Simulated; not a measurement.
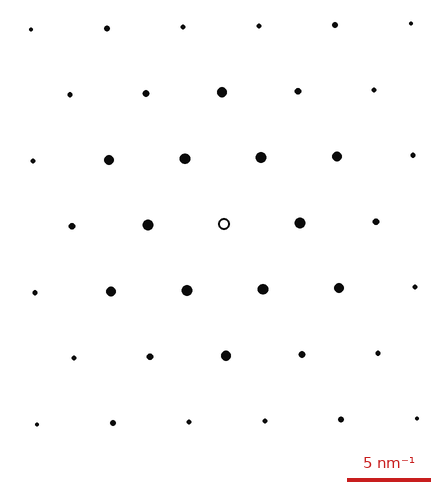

Simulated selected-area electron diffraction pattern (100 kV, kinematic approximation, thin crystal, B = 0.5 Å² for all atoms).

It belongs to C, space group P6_3/mmc (No. 194), a = 2.52 Å, c = 4.19 Å (hexagonal axes). Structure: the end point of a relaxation with DFT, revPBE, plane waves (420 eV) with PAW, scalar-relativistic.

```
C
1.0
     2.52077    0.00000    0.00000
    -1.26039    2.18305    0.00000
     0.00000    0.00000    4.19437
C
4
Cartesian
  0.0000 1.4554 0.2630
  1.2604 0.7277 2.3602
  0.0000 1.4554 1.8342
  1.2604 0.7277 3.9314
```

> Which low-index zone axis gives this pattern?

The spots form a hexagonal net with both shortest vectors at d = 2.18 Å, 60.0° apart. They index as 1 -1 0 and 1 0 0, so the zone axis is [001].

The revPBE relaxation behind this (4 atoms in its input) took 3.1 s (wall time) on 2 threads of Arm Neoverse V1. The host was shared, so the time is rough. The program was a development build.
